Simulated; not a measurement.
## TiO₂: band-structure calculation (part 2 of 2)

TiO₂ (I4₁/amd, 6 atoms in the cell); DFT r2SCAN, scalar-relativistic, plane waves, PAW, spin-polarised; cutoff 500 eV, 10×10×10 k-mesh, Gaussian smearing of 0.02 eV, collinear spins. The structure derives from an entry of the Crystallography Open Database.

Geometry of the input (Å; fractional positions):
```
-1.8996  1.8996  4.8485
1.8996  -1.8996  4.8485
1.8996  1.8996  -4.8485
Ti 0.0000  0.0000  0.0000
Ti 0.7500  0.2500  0.5000
O  0.2065  0.2065  0.0000
O  0.9565  0.4565  0.5000
O  0.5435  0.0435  0.5000
O  0.7935  0.7935  0.0000
```

Output, continued
```
Magnetization: 0.0000 μB (24.0000 up, 24.0000 down)
Absolute magnetization: 0.0000 μB (∫|ρ↑−ρ↓|, with the PAW one-centre terms)
Spin contamination: 0.0000 ħ² per cell (⟨S²⟩ above its minimum at these occupations)
Per-site moments (μB) at R_I (Å): [(7.280637590459767e-7, 0.8026795049522241), (7.280637589254508e-7, 0.8026795049522241), (-2.78521362484829e-7, 0.8026795049522241), (-2.7852136244773214e-7, 0.8026795049522241), (-2.7852136257012136e-7, 0.8026795049522241), (-2.7852136248587133e-7, 0.8026795049522241)]
Free energy (F): -7292.640591 eV
Harris-Foulkes:  -7292.640591 eV  (|F-HF|=2.09e-11)
Internal energy: -7292.640591 eV  (E = F + TS)
E sigma→0 (E₀):  -7292.640591 eV
Fermi energy:    7.854629 eV
--- Per-component energies (eV) ---
  E_band       = -521.890483
  E_kinetic    = 1248.350162
  E_local      = -3608.232777  (includes V_loc(G=0)·N_el)
  E_nonlocal   = 191.756143
  E_hartree    = 1395.064130
  E_xc         = -481.919222
  E_vxc        = -692.243433  (∫ρ·V_xc dr)
  E_paw        = -2747.035584  (= ΣΔE_a)
  E_vpaw       = -497.538907  (= ΣTr[D̂ρ^β])
  E_aug_tail   = 0.004621  (compensation charges beyond the density's cutoff)
  E_vtau       = 45.885702  (kinetic-family band-sum trace: ∫τ·v_τ [+ j·A + Jᵃ·Aᵃ] dr)
  E_ewald      = -3289.993387
  E_core_change = -0.634678  (= ΣΔE_core)
  E_smearing   = -0.000000  (= −TS)
  E_closure    = 0.000000  (closes the sum)
  Σ components = -7292.640591   (vs F -7292.640591, Δ=0.00e0)
--- Forces (eV/Å), atoms counted from 1 ---
  atom   1  Ti    -0.00000000    -0.00000000     0.00000000
  atom   2  Ti     0.00000000    -0.00000000     0.00000000
  atom   3  O      0.00000000     0.00000000    -0.08614604
  atom   4  O      0.00000000     0.00000000    -0.08614604
  atom   5  O      0.00000000    -0.00000000     0.08614604
  atom   6  O      0.00000000     0.00000000     0.08614604
  max |Σ_I F_I| component: 2.17e-19 eV/Å
--- Stress (GPa, compression-positive) ---
       -4.502671       0.000000       0.000000
        0.000000      -4.502671       0.000000
       -0.000000       0.000000      -4.939938
  P = ⅓ Tr σ = -4.6484 GPa (-46.484 kbar)
--- Band table (eV; the first three rows and the last of 204) ---
  k-point 0 ↑: bands = ["-52.0744", "-52.0228", "-27.4378", "-27.2168", "-27.2168", "-27.1552", "-27.1552", "-27.0785", "-11.9708", "-10.9648", "-10.8877", "-10.5101", "2.6183", "2.7618", "2.7618", "3.1404", "4.5800", "4.5800", "4.5910", "5.7870", "5.8007", "5.8007", "6.1725", "6.1725", "9.1099", "9.7764", "10.9734", "10.9734", "10.9781", "10.9781", "11.8992", "12.0273", "12.1585", "13.2112", "14.5275", "19.0800", "20.6545", "23.5634", "23.5634"]
  k-point 1 ↑: bands = ["-52.0728", "-52.0237", "-27.4371", "-27.2345", "-27.2233", "-27.1653", "-27.1557", "-27.0752", "-11.8777", "-10.9091", "-10.8476", "-10.4847", "2.5589", "2.6082", "2.6432", "3.1592", "4.3857", "4.6673", "4.7001", "5.5737", "5.5938", "5.7259", "5.8363", "6.2880", "9.5028", "9.8400", "10.5341", "10.7384", "10.8147", "10.9150", "12.1603", "12.4560", "12.6413", "13.3518", "14.9001", "19.1921", "20.6492", "22.4501", "23.9922"]
  k-point 2 ↑: bands = ["-52.0681", "-52.0263", "-27.4353", "-27.2767", "-27.2397", "-27.1916", "-27.1546", "-27.0726", "-11.6210", "-10.7690", "-10.7379", "-10.4203", "2.1834", "2.3852", "2.5742", "3.2658", "3.9748", "4.4453", "4.6886", "4.9333", "5.0025", "5.4600", "5.9846", "6.3976", "9.8735", "10.0820", "10.2495", "10.5826", "10.5996", "11.0363", "12.3956", "13.2884", "13.3462", "13.6091", "15.8518", "19.4930", "20.7655", "20.9756", "23.5200"]
  k-point 101 ↓: bands = ["-52.0487", "-52.0487", "-27.2611", "-27.2611", "-27.2368", "-27.2368", "-27.1351", "-27.1351", "-11.4292", "-11.4292", "-10.7579", "-10.7579", "2.8422", "2.8422", "2.8761", "2.8761", "4.6111", "4.6111", "5.2336", "5.2336", "5.3380", "5.3380", "6.4988", "6.4988", "9.4327", "9.4327", "10.7045", "10.7045", "11.2592", "11.2592", "11.7507", "11.7507", "12.6770", "12.6770", "16.5370", "16.5370", "23.2719", "23.2719", "24.0450"]
--- Löwdin populations: 6 sites ---
  site symbol       q [e]    m [muB]
     0     Ti     10.5380     0.0000
     1     Ti     10.5380     0.0000
     2      O      6.6893    -0.0000
     3      O      6.6893    -0.0000
     4      O      6.6893    -0.0000
     5      O      6.6893    -0.0000
  spilling = 0.003479 (of n_electrons = 48.000000)
--- Bader charges: 6 sites ---
  site symbol  charge [e]  shift [e]    m [muB]
     0     Ti      2.3751     0.0034     0.0000
     1     Ti      2.3751     0.0034     0.0000
     2      O     -1.1876     0.0017     0.0000
     3      O     -1.1876     0.0017     0.0000
     4      O     -1.1876     0.0017     0.0000
     5      O     -1.1876     0.0017     0.0000
  estimated error of the sums over rays = 3.8e-4 e
```

File bader_charges.tsv
```
# site	symbol	x_ang	y_ang	z_ang	partial_charge_e	electrons	volume_ang3	relative_density_drop	shared_charge_e	partial_wave_shift_e	spin_moment_mub
# quadrature_error_electrons = 3.8e-4
0	Ti	0.0000	0.0000	0.0000	2.37515	19.62485	7.01	-	2.37515	0.00340	0.00000
1	Ti	0.0000	1.8996	2.4243	2.37514	19.62486	7.01	-	2.37514	0.00340	0.00000
2	O	0.0000	0.0000	2.0024	-1.18758	9.18758	13.99	-	-1.18758	0.00170	0.00000
3	O	0.0000	1.8996	4.4266	-1.18756	9.18756	13.99	-	-1.18756	0.00170	0.00000
4	O	0.0000	1.8996	0.4219	-1.18756	9.18756	13.99	-	-1.18756	0.00170	0.00000
5	O	0.0000	0.0000	7.6946	-1.18757	9.18757	13.99	-	-1.18757	0.00170	0.00000
```

File populations.tsv
```
# site	symbol	l	j	q_up	q_dn
# orbitals = lowdin
# n_electrons = 48.000000
# spilling = 0.003479
0	Ti	0_3S	-	0.965555	0.965555
0	Ti	0_4S	-	0.211082	0.211082
0	Ti	1_3P	-	2.993083	2.993083
0	Ti	2_3D	-	1.099265	1.099264
1	Ti	0_3S	-	0.965555	0.965555
1	Ti	0_4S	-	0.211082	0.211082
1	Ti	1_3P	-	2.993083	2.993083
1	Ti	2_3D	-	1.099265	1.099264
2	O	0_2S	-	0.880835	0.880835
2	O	1_2P	-	2.463797	2.463798
3	O	0_2S	-	0.880835	0.880835
3	O	1_2P	-	2.463797	2.463798
4	O	0_2S	-	0.880835	0.880835
4	O	1_2P	-	2.463797	2.463798
5	O	0_2S	-	0.880835	0.880835
5	O	1_2P	-	2.463797	2.463798
```

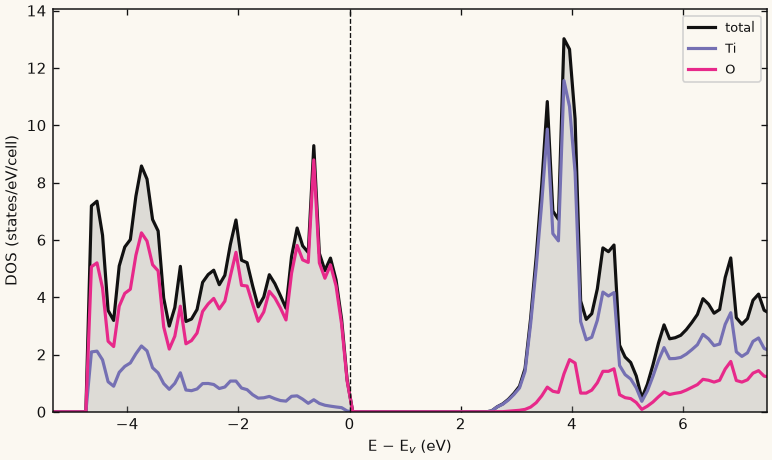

**Figure 1.** Density of states (projected on Löwdin-orthogonalised atomic shells), with energies from the valence-band top. There is a gap of 2.51 eV on the k-point mesh.

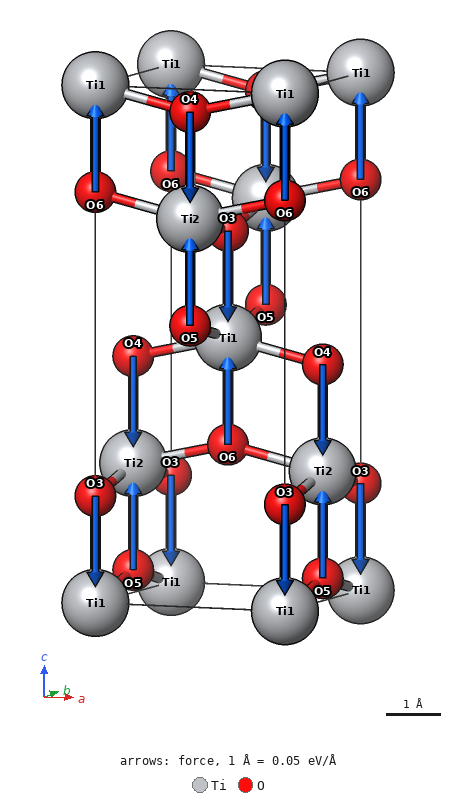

**Figure 2.** Forces on the atoms as blue arrows (ball-and-stick view of the cell 2 times as large as that of the calculation, set on its symmetry axes, seen slightly off an axis; atoms are numbered from 1 in the order of the input). The largest act on all 4 O atoms (0.09 eV/Å). The geometry is not a stationary point of this energy.

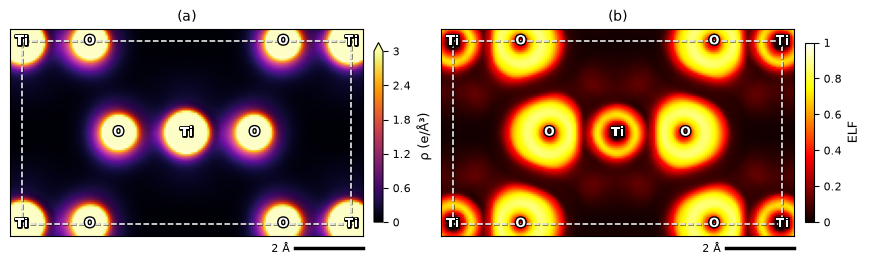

**Figure 3.** (a) valence charge density (pseudo); (b) electron localisation function on the (110) plane of the conventional cell. Ti–O (2.00 Å): ρ is about 0.64 e/Å³ halfway; the ELF is about 0.20 at the midpoint. Away from the nuclei the density in this plane falls to 0.02 e/Å³ at its lowest. The strong features right at Ti lie inside the PAW spheres (semicore, d or f shells) and say nothing about bonding. The fields are those of the smooth PAW valence density.

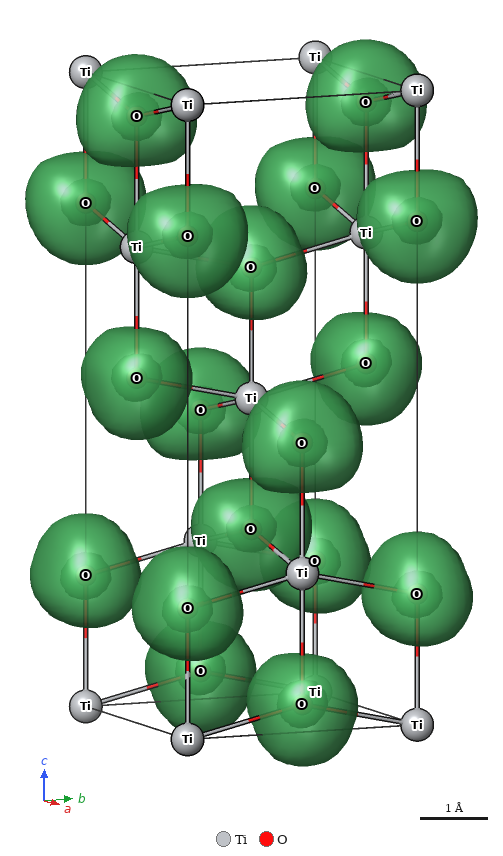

**Figure 4.** Isosurface of the ELF at 0.7 (green), seen slightly off an axis. Core shells and regions of very low density are left out. Sticks mark near contacts. The outline is the cell set on symmetry axes. Along the contacts the grid gives the following. Ti–O (1.95 Å): the ELF is about 0.20 at the midpoint. Ti–O (2.00 Å): the ELF is about 0.20 at the midpoint.

The r2SCAN single point behind this (6 atoms in its input) took 83 s of wall time on 2 threads of Intel Xeon 6975P-C (Granite Rapids), with a peak memory of 1.3 GiB. Launch command: `dft run input.yaml --threads 2 --pin off --max-ram 5120MiB --backend cpu --events-out ev --progress --plain --runs-dir out`. The host was shared, so the time is rough. The program was a development build.
